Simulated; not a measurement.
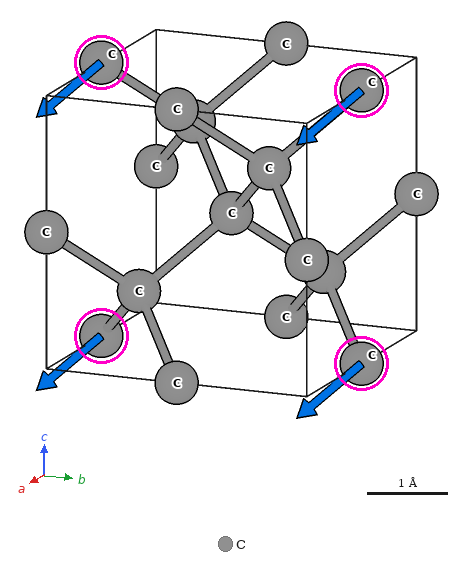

A scan of crystalline C (Fd-3m): C1 (one in each cell of 8 atoms) is moved towards the nearest copy of atom 5 (C) at 1.546 Å, all else fixed. The picture shows the reference cell. The blue arrows give the direction of positive displacement. The ringed atoms are those of the scanned coordinate. The picture is a ball-and-stick view of the cell of the calculation, seen slightly off an axis.

Computed with an electronic-structure code, DFT PBE, scalar-relativistic, plane waves, PAW. (plane-wave cutoff 420 eV; k-point mesh 6 × 6 × 6; occupations gaussian; smearing width 0.05 eV; no spin polarisation). Energies (free energies at the smearing named) are counted from the relaxed crystal.

```xyz
8
Lattice="3.5715 0.0000 0.0000 0.0000 -3.5715 0.0000 0.0000 0.0000 -3.5715" Properties=species:S:1:pos:R:3 pbc="T T T"
C     1.7857    0.0000    0.0000
C     0.0000   -1.7857   -3.5715
C     0.0000    0.0000   -1.7857
C     1.7857   -1.7857   -1.7857
C     2.6786   -2.6786   -2.6786
C     0.8929   -0.8929   -2.6786
C     0.8929   -2.6786   -0.8929
C     2.6786   -0.8929   -0.8929
```

Question: Give the energy at each point (the displacement: −0.20, −0.16, −0.12, −0.08, −0.04, 0.00, 0.08, 0.12, 0.16, 0.20 Å).

Answer:
```tsv
displacement (Å)	energy change (meV/cell)
−0.20	748
−0.16	494
−0.12	287
−0.08	132
−0.04	34
0.00	0
0.08	151
0.12	351
0.16	649
0.20	1054
```

The lowest computed point lies at the displacement 0.00 Å (0 meV/cell). At the ends of the scan the energy is 748 meV/cell (−0.20 Å) and 1054 meV/cell (0.20 Å). A fit over the points gives a curvature at zero of about 44 eV/Å². The well is lopsided: at ±0.20 Å the energy is 1.4 times higher on the positive side. At the highest point the shortest interatomic distance is 1.35 Å, against 1.55 Å in the reference. The distortion takes the space group from Fd-3m to R3m.

Time and hardware: 10 of the runs behind this (PBE single point; inputs of 8 atoms) needed 1.4 to 2.9 s of wall time each (median 2.6 s), on one thread of Arm Neoverse V2. Launch command: `dft run input.yaml --threads 1 --pin off --max-ram 2560MiB --backend cpu --events-out ev --progress --plain --runs-dir out`. The hosts were shared with other jobs. The program was a development build.
